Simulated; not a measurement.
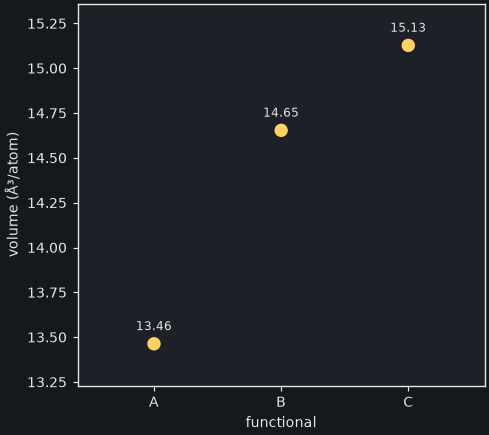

The plot gives the computed volume by functional for MnPt, space group P4/mmm (No. 123). The labels are replaced by letters. In alphabetical order the cases are: LDA; PBE; PBE+D3(BJ).

The cell holds 2 atoms.

How it was computed, with an electronic-structure code: volume and cell lengths of one structure relaxed by several density functionals; plane waves with PAW datasets, Γ-centred k mesh. All runs: collinear spin. The state reached is ferromagnetic.

- occupations: Gaussian
- smearing width: 0.1 eV

The space group named is that of the starting cell.

> Which letter stands for which functional?

A: LDA (13.5 Å³/atom); B: PBE+D3(BJ) (14.7 Å³/atom); C: PBE (15.1 Å³/atom).

Run times: 3 of the runs behind this (inputs of 2 atoms) took 55 s to 2.1 min of wall time each, on one thread of Arm Neoverse V1 (where recorded). Some hosts were shared, and the program was a development build.
